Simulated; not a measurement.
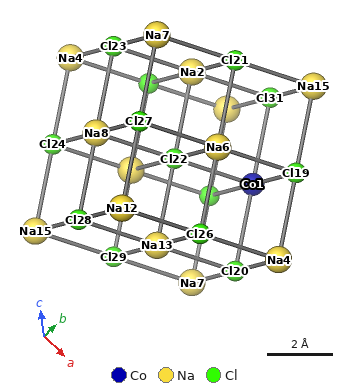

A defect cell of composition Na15CoCl16, before the relaxation. A ball-and-stick model of the atoms within 5.0 Å of the atom that moves most (axes of the cell of the calculation (origin shifted)), seen slightly off an axis.

Case: Co on a Na site (a), charge +0, atoms relaxed at the host's cell.

These are results of an electronic-structure code, DFT PBE, scalar-relativistic, plane waves, PAW, not measurements.

Input file:
```yaml
crystal:
  lattice:
    - [-5.6923955023, 5.6923955023, -5.6923955023]
    - [5.6923955023, -5.6923955023, -5.6923955023]
    - [-5.6923955023, -5.6923955023, 5.6923955023]
  atoms:
    - { symbol: Co, position: [0.0, 0.25, 0.75], spin: 3.0 }
    - { symbol: Na, position: [0.75, 0.25, 1.0] }
    - { symbol: Na, position: [0.5, 0.25, 0.25] }
    - { symbol: Na, position: [0.25, 0.0, 0.75] }
    - { symbol: Na, position: [0.25, 0.25, 0.5] }
    - { symbol: Na, position: [1.0, 1.0, 1.0] }
    - { symbol: Na, position: [0.75, 0.0, 0.25] }
    - { symbol: Na, position: [0.5, 0.75, 0.75] }
    - { symbol: Na, position: [0.5, 0.0, 0.5] }
    - { symbol: Na, position: [0.25, 0.75, 1.0] }
    - { symbol: Na, position: [0.0, 0.75, 0.25] }
    - { symbol: Na, position: [0.75, 0.5, 0.75] }
    - { symbol: Na, position: [0.75, 0.75, 0.5] }
    - { symbol: Na, position: [0.5, 0.5, 1.0] }
    - { symbol: Na, position: [0.25, 0.5, 0.25] }
    - { symbol: Na, position: [0.0, 0.5, 0.5] }
    - { symbol: Cl, position: [0.75, 0.25, 0.5] }
    - { symbol: Cl, position: [0.5, 0.25, 0.75] }
    - { symbol: Cl, position: [0.25, 0.25, 0.0] }
    - { symbol: Cl, position: [0.0, 0.0, 0.5] }
    - { symbol: Cl, position: [0.0, 0.25, 0.25] }
    - { symbol: Cl, position: [0.75, 0.0, 0.75] }
    - { symbol: Cl, position: [0.5, 0.0, 0.0] }
    - { symbol: Cl, position: [0.25, 0.75, 0.5] }
    - { symbol: Cl, position: [0.25, 0.0, 0.25] }
    - { symbol: Cl, position: [0.0, 0.75, 0.75] }
    - { symbol: Cl, position: [0.75, 0.75, 0.0] }
    - { symbol: Cl, position: [0.5, 0.5, 0.5] }
    - { symbol: Cl, position: [0.5, 0.75, 0.25] }
    - { symbol: Cl, position: [0.25, 0.5, 0.75] }
    - { symbol: Cl, position: [0.0, 0.5, 0.0] }
    - { symbol: Cl, position: [0.75, 0.5, 0.25] }
  host:
    lattice:
      - [0.0, 2.8461977512, 2.8461977512]
      - [2.8461977512, 0.0, 2.8461977512]
      - [2.8461977512, 2.8461977512, 0.0]
    atoms:
      - { symbol: Na, position: [0.0, 0.0, 0.0] }
      - { symbol: Cl, position: [0.5, 0.5, 0.5] }
basis:
  ecutwfc: 420
  xc_grid: 2
kpoints:
  mp_grid: { grid: [2, 2, 2], shift: [0.5, 0.5, 0.5] }
hamiltonian:
  xc: pbe
scf:
  occupations: { method: gaussian, width: 0.01 }
output:
  forces: true
  stress: false
  eigenvalues: true
  populations: true
  charged_corrections:
    defect_position: [0.0, 0.25, 0.75]
    epsilon: [[6.5369, 0.0, 0.0], [0.0, 6.5369, 0.0], [0.0, 0.0, 6.5369]]
  write_density: true
  write_potential: true
  elf: true
  volumetric_format: npy
magnetization:
  spin_polarized: true
relax:
  adjacent_minimum: "off"
  f_tol: 0.025
  max_steps: 45
```

Command:
```bash
dft run input.yaml --threads 4 --pin off --max-ram 6144MiB --backend cpu --events-out ev --progress --plain --runs-dir out
```

Where does the relaxation end?

Answer. The largest moves, 0.19 Å, are those of Cl17, Cl19, Cl20, Cl22, Cl30 and Cl31. Cl22 goes along [1 1 0]. Largest moves by element: Cl 0.19 Å, Na 0.06 Å. Co stays in place. The cell doesn't change. Some distances before and after: Na8–Cl22 2.846 → 3.041 Å, Co1–Cl17 2.846 → 2.652 Å, Na12–Cl27 2.846 → 2.887 Å, Na12–Cl17 2.846 → 2.810 Å. Bond angles that change, for instance: Cl17–Na12–Cl31 90.0° → 83.7°, Na2–Cl22–Na13 180.0° → 173.7°, Cl17–Na12–Cl28 90.0° → 93.9°. After 2 geometry steps the energy has fallen by 0.276 eV per cell of the calculation. Largest force component: 0.44 eV/Å at the start, 0.019 eV/Å at the end. The run took 67 s on 4 threads of Arm Neoverse V1 (shared host), peak memory 2.4 GiB.

After the run, drawn alike:

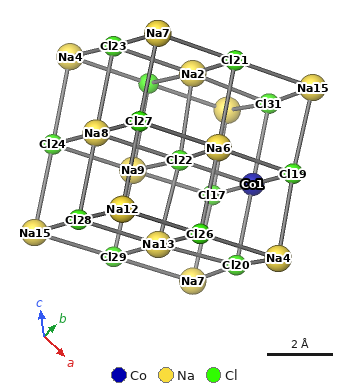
